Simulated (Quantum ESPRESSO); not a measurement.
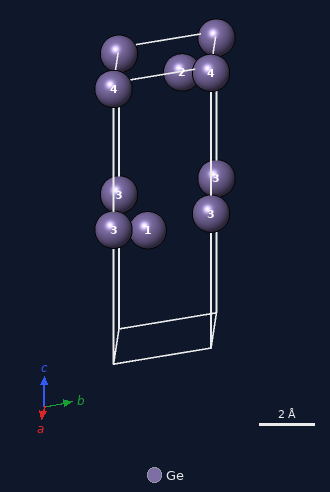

**Figure 1.** The structure as given in the input (spheres-only view of the cell of the calculation, seen at an oblique angle; atoms are numbered from 1 in the order of the input). An atom can appear more than once, as a periodic image.

## Band-structure run, with input and output: Ge (part 1 of 2)

- system: Ge (P6₃mc, 4 atoms in the cell)
- method: Kohn-Sham DFT of a periodic cell, PBEsol, GBRV 1.5 PBEsol, no spin polarisation (Quantum ESPRESSO 7.5)

The structure derives from a Materials Project entry.

The input:
```
&CONTROL
  calculation = 'scf'
  prefix = 'pwscf'
  outdir = './tmp'
  pseudo_dir = './pseudo'
  tprnfor = .true.
  tstress = .true.
  disk_io = 'low'
/
&SYSTEM
  ibrav = 0
  celldm(1) = 8
  nat = 4
  ntyp = 1
  ecutwfc = 45
  ecutrho = 360
  nbnd = 38
  occupations = 'smearing'
  smearing = 'fd'
  degauss = 0.00367493
/
&ELECTRONS
  conv_thr = 8d-10
  electron_maxstep = 120
  mixing_beta = 0.5
/
ATOMIC_SPECIES
Ge    72.6300 ge_pbesol_v1.4.uspp.F.UPF
CELL_PARAMETERS alat
  0.9567694086326   0.0000000000000   0.0000000000000
 -0.4783847043045   0.8285866134320   0.0000000000000
  0.0000000000000   0.0000000000000   2.5968047124612
ATOMIC_POSITIONS crystal
Ge     0.6666666667    0.3333333333    0.4148480000
Ge     0.3333333333    0.6666666667    0.9148480000
Ge     0.0000000000    0.0000000000    0.4774520000
Ge     0.0000000000    0.0000000000    0.9774520000
K_POINTS automatic
8 8 3 0 0 0
```

File bands.in:
```
&CONTROL
  calculation = 'bands'
  prefix = 'pwscf'
  outdir = './tmp'
  pseudo_dir = './pseudo'
  disk_io = 'low'
  verbosity = 'high'
/
&SYSTEM
  ibrav = 0
  celldm(1) = 8
  nat = 4
  ntyp = 1
  ecutwfc = 45
  ecutrho = 360
  nbnd = 38
  occupations = 'smearing'
  smearing = 'fd'
  degauss = 0.00367493
/
&ELECTRONS
  conv_thr = 1d-08
  electron_maxstep = 120
  mixing_beta = 0.5
  diago_full_acc = .true.
  startingwfc = 'random'
/
ATOMIC_SPECIES
Ge    72.6300 ge_pbesol_v1.4.uspp.F.UPF
CELL_PARAMETERS alat
  0.9567694086326   0.0000000000000   0.0000000000000
 -0.4783847043045   0.8285866134320   0.0000000000000
  0.0000000000000   0.0000000000000   2.5968047124612
ATOMIC_POSITIONS crystal
Ge     0.6666666667    0.3333333333    0.4148480000
Ge     0.3333333333    0.6666666667    0.9148480000
Ge     0.0000000000    0.0000000000    0.4774520000
Ge     0.0000000000    0.0000000000    0.9774520000
K_POINTS crystal
60
 0.0000000000  0.0000000000  0.0000000000 1
 0.0625000000  0.0000000000  0.0000000000 1
 0.1250000000  0.0000000000  0.0000000000 1
 0.1875000000  0.0000000000  0.0000000000 1
 0.2500000000  0.0000000000  0.0000000000 1
 0.3125000000  0.0000000000  0.0000000000 1
 0.3750000000  0.0000000000  0.0000000000 1
 0.4375000000  0.0000000000  0.0000000000 1
 0.5000000000  0.0000000000  0.0000000000 1
 0.4666666667  0.0666666667  0.0000000000 1
 0.4333333333  0.1333333333  0.0000000000 1
 0.4000000000  0.2000000000  0.0000000000 1
 0.3666666667  0.2666666667  0.0000000000 1
 0.3333333333  0.3333333333  0.0000000000 1
 0.3000000000  0.3000000000  0.0000000000 1
 0.2666666667  0.2666666667  0.0000000000 1
 0.2333333333  0.2333333333  0.0000000000 1
 0.2000000000  0.2000000000  0.0000000000 1
 0.1666666667  0.1666666667  0.0000000000 1
 0.1333333333  0.1333333333  0.0000000000 1
 0.1000000000  0.1000000000  0.0000000000 1
 0.0666666667  0.0666666667  0.0000000000 1
 0.0333333333  0.0333333333  0.0000000000 1
 0.0000000000  0.0000000000  0.0000000000 1
 0.0000000000  0.0000000000  0.2500000000 1
 0.0000000000  0.0000000000  0.5000000000 1
 0.0555555556  0.0000000000  0.5000000000 1
 0.1111111111  0.0000000000  0.5000000000 1
 0.1666666667  0.0000000000  0.5000000000 1
 0.2222222222  0.0000000000  0.5000000000 1
 0.2777777778  0.0000000000  0.5000000000 1
 0.3333333333  0.0000000000  0.5000000000 1
 0.3888888889  0.0000000000  0.5000000000 1
 0.4444444444  0.0000000000  0.5000000000 1
 0.5000000000  0.0000000000  0.5000000000 1
 0.4666666667  0.0666666667  0.5000000000 1
 0.4333333333  0.1333333333  0.5000000000 1
 0.4000000000  0.2000000000  0.5000000000 1
 0.3666666667  0.2666666667  0.5000000000 1
 0.3333333333  0.3333333333  0.5000000000 1
 0.3076923077  0.3076923077  0.5000000000 1
 0.2820512821  0.2820512821  0.5000000000 1
 0.2564102564  0.2564102564  0.5000000000 1
 0.2307692308  0.2307692308  0.5000000000 1
 0.2051282051  0.2051282051  0.5000000000 1
 0.1794871795  0.1794871795  0.5000000000 1
 0.1538461538  0.1538461538  0.5000000000 1
 0.1282051282  0.1282051282  0.5000000000 1
 0.1025641026  0.1025641026  0.5000000000 1
 0.0769230769  0.0769230769  0.5000000000 1
 0.0512820513  0.0512820513  0.5000000000 1
 0.0256410256  0.0256410256  0.5000000000 1
 0.0000000000  0.0000000000  0.5000000000 1
 0.5000000000  0.0000000000  0.5000000000 1
 0.5000000000  0.0000000000  0.2500000000 1
 0.5000000000  0.0000000000  0.0000000000 1
 0.3333333333  0.3333333333  0.0000000000 1
 0.3333333333  0.3333333333  0.1666666667 1
 0.3333333333  0.3333333333  0.3333333333 1
 0.3333333333  0.3333333333  0.5000000000 1
```

Hardware: 2 threads of Arm Neoverse V2, 24 GiB of memory available, shared host.

Run as:
```bash
OMP_NUM_THREADS=1 mpirun -n 2 pw.x -nk 2 -in pw.in > pw.out
OMP_NUM_THREADS=1 mpirun -n 2 pw.x -nk 2 -in bands.in > bands.out
```

The program's output:
```
This program is part of the open-source Quantum ESPRESSO suite
     for quantum simulation of materials; please cite
         "P. Giannozzi et al., J. Phys.:Condens. Matter 21 395502 (2009);
         "P. Giannozzi et al., J. Phys.:Condens. Matter 29 465901 (2017);
         "P. Giannozzi et al., J. Chem. Phys. 152 154105 (2020);
          URL
     in publications or presentations arising from this work. More details at

     Message from routine setup:
     using ibrav=0 with symmetry is DISCOURAGED, use correct ibrav instead

     K-points division:     npool     =       2
     Subspace diagonalization in iterative solution of the eigenvalue problem:
     a serial algorithm will be used

     G-vector sticks info
     --------------------
     sticks:   dense  smooth     PW     G-vecs:    dense   smooth      PW
     Sum        1459     733    211               121559    42929    6773

     Using Slab Decomposition

     bravais-lattice index     =            0
     lattice parameter (alat)  =       8.0000  a.u.
     unit-cell volume          =    1054.0336 (a.u.)^3
     number of atoms/cell      =            4
     number of atomic types    =            1
     number of electrons       =        56.00
     number of Kohn-Sham states=           38
     kinetic-energy cutoff     =      45.0000  Ry
     charge density cutoff     =     360.0000  Ry
     scf convergence threshold =      8.0E-10
     mixing beta               =       0.5000
     number of iterations used =            8  plain     mixing
     Exchange-correlation= SLA  PW   PSX  PSC
                           (   1   4  10   8   0   0   0)

     celldm(1)=   8.000000  celldm(2)=   0.000000  celldm(3)=   0.000000
     celldm(4)=   0.000000  celldm(5)=   0.000000  celldm(6)=   0.000000

     crystal axes: (cart. coord. in units of alat)
               a(1) = (   0.956769   0.000000   0.000000 )
               a(2) = (  -0.478385   0.828587   0.000000 )
               a(3) = (   0.000000   0.000000   2.596805 )

     reciprocal axes: (cart. coord. in units 2 pi/alat)
               b(1) = (  1.045184  0.603437 -0.000000 )
               b(2) = (  0.000000  1.206874  0.000000 )
               b(3) = (  0.000000 -0.000000  0.385089 )

     PseudoPot. # 1 for Ge read from file:
     ge_pbesol_v1.4.uspp.F.UPF
     Pseudo is Ultrasoft + core correction, Zval = 14.0
     Generated by new atomic code, or converted to UPF format
     Using radial grid of  873 points,  6 beta functions with:
                l(1) =   0
                l(2) =   0
                l(3) =   1
                l(4) =   1
                l(5) =   2
                l(6) =   2
     Q(r) pseudized with  8 coefficients,  rinner =    1.400   1.400   1.400
                                                       1.400   1.400

     atomic species   valence    mass     pseudopotential
     Ge               14.00    72.63000     Ge( 1.00)

     12 Sym. Ops. (no inversion) found ( 6 have fractional translation)

   Cartesian axes

     site n.     atom                  positions (alat units)
         1        Ge     tau(   1) = (   0.4783847   0.2761955   1.0772792  )
         2        Ge     tau(   2) = (  -0.0000000   0.5523911   2.3756816  )
         3        Ge     tau(   3) = (   0.0000000   0.0000000   1.2398496  )
         4        Ge     tau(   4) = (   0.0000000   0.0000000   2.5382520  )

     number of k points=    20  Fermi-Dirac smearing, width (Ry)=  0.0037
                       cart. coord. in units 2pi/alat
        k(    1) = (   0.0000000   0.0000000   0.0000000), wk =   0.0104167
        k(    2) = (   0.0000000   0.0000000   0.1283629), wk =   0.0208333
        k(    3) = (   0.0000000   0.1508593   0.0000000), wk =   0.0625000
        k(    4) = (   0.0000000   0.1508593   0.1283629), wk =   0.1250000
        k(    5) = (   0.0000000   0.3017186   0.0000000), wk =   0.0625000
        k(    6) = (   0.0000000   0.3017186   0.1283629), wk =   0.1250000
        k(    7) = (   0.0000000   0.4525779   0.0000000), wk =   0.0625000
        k(    8) = (   0.0000000   0.4525779   0.1283629), wk =   0.1250000
        k(    9) = (   0.0000000  -0.6034372   0.0000000), wk =   0.0312500
        k(   10) = (   0.0000000  -0.6034372   0.1283629), wk =   0.0625000
        k(   11) = (   0.1306480   0.2262890   0.0000000), wk =   0.0625000
        k(   12) = (   0.1306480   0.2262890   0.1283629), wk =   0.1250000
        k(   13) = (   0.1306480   0.3771483   0.0000000), wk =   0.1250000
        k(   14) = (   0.1306480   0.3771483   0.1283629), wk =   0.2500000
        k(   15) = (   0.1306480   0.5280076   0.0000000), wk =   0.1250000
        k(   16) = (   0.1306480   0.5280076   0.1283629), wk =   0.2500000
        k(   17) = (   0.2612960   0.4525779   0.0000000), wk =   0.0625000
        k(   18) = (   0.2612960   0.4525779   0.1283629), wk =   0.1250000
        k(   19) = (   0.2612960   0.6034372   0.0000000), wk =   0.0625000
        k(   20) = (   0.2612960   0.6034372   0.1283629), wk =   0.1250000

     Dense  grid:   121559 G-vectors     FFT dimensions: (  48,  48, 128)

     Smooth grid:    42929 G-vectors     FFT dimensions: (  36,  36,  90)

     Initial potential from superposition of free atoms

     starting charge      55.9968, renormalised to      56.0000
     Starting wfcs are   36 randomized atomic wfcs +    2 random wfcs

     Self-consistent Calculation

     iteration #  1     ecut=    45.00 Ry     beta= 0.50
     Davidson diagonalization with overlap
     ethr =  1.00E-02,  avg # of iterations =  4.8

     Threshold (ethr) on eigenvalues was too large:
     Diagonalizing with lowered threshold

     Davidson diagonalization with overlap
     ethr =  1.21E-04,  avg # of iterations =  3.2

     total energy              =    -852.59323280 Ry
     estimated scf accuracy    <       0.07070382 Ry

     iteration #  2     ecut=    45.00 Ry     beta= 0.50
     Davidson diagonalization with overlap
     ethr =  1.26E-04,  avg # of iterations =  2.2

     total energy              =    -852.59399231 Ry
     estimated scf accuracy    <       0.00931495 Ry

     iteration #  3     ecut=    45.00 Ry     beta= 0.50
     Davidson diagonalization with overlap
     ethr =  1.66E-05,  avg # of iterations =  4.0

     total energy              =    -852.59457251 Ry
     estimated scf accuracy    <       0.00031723 Ry

     iteration #  4     ecut=    45.00 Ry     beta= 0.50
     Davidson diagonalization with overlap
     ethr =  5.66E-07,  avg # of iterations =  3.4

     total energy              =    -852.59459709 Ry
     estimated scf accuracy    <       0.00000699 Ry

     iteration #  5     ecut=    45.00 Ry     beta= 0.50
     Davidson diagonalization with overlap
     ethr =  1.25E-08,  avg # of iterations =  3.2

     total energy              =    -852.59459986 Ry
     estimated scf accuracy    <       0.00000148 Ry

     iteration #  6     ecut=    45.00 Ry     beta= 0.50
     Davidson diagonalization with overlap
     ethr =  2.64E-09,  avg # of iterations =  2.0

     total energy              =    -852.59460014 Ry
     estimated scf accuracy    <       0.00000014 Ry

     iteration #  7     ecut=    45.00 Ry     beta= 0.50
     Davidson diagonalization with overlap
     ethr =  2.42E-10,  avg # of iterations =  2.0

     total energy              =    -852.59460017 Ry
     estimated scf accuracy    <       0.00000002 Ry

     iteration #  8     ecut=    45.00 Ry     beta= 0.50
     Davidson diagonalization with overlap
     ethr =  3.23E-11,  avg # of iterations =  2.1

     total energy              =    -852.59460017 Ry
     estimated scf accuracy    <          2.7E-09 Ry

     iteration #  9     ecut=    45.00 Ry     beta= 0.50
     Davidson diagonalization with overlap
     ethr =  4.79E-12,  avg # of iterations =  2.0

     End of self-consistent calculation

          k = 0.0000 0.0000 0.0000 (  5391 PWs)   bands (ev):

   -21.7641 -21.7641 -21.7641 -21.7641 -21.7107 -21.7107 -21.7107 -21.7107
   -21.6967 -21.6967 -21.6308 -21.6308 -21.5360 -21.5360 -21.5359 -21.5359
   -21.5068 -21.5068 -21.5068 -21.5068  -8.5054  -8.4747  -1.0118  -0.5643
     2.2743   2.2743   2.2852   2.2852   3.0826   3.2712   4.3883   6.5148
     6.5567   6.5567   6.5867   6.5867   8.9419   9.2788

          k = 0.0000 0.0000 0.1284 (  5390 PWs)   bands (ev):
```

Cost: the PBEsol band structure behind this (4 atoms in its input) needed 1.9 min of wall time on 2 MPI ranks of Arm Neoverse V2. The machine was shared with other jobs, which can slow a run.
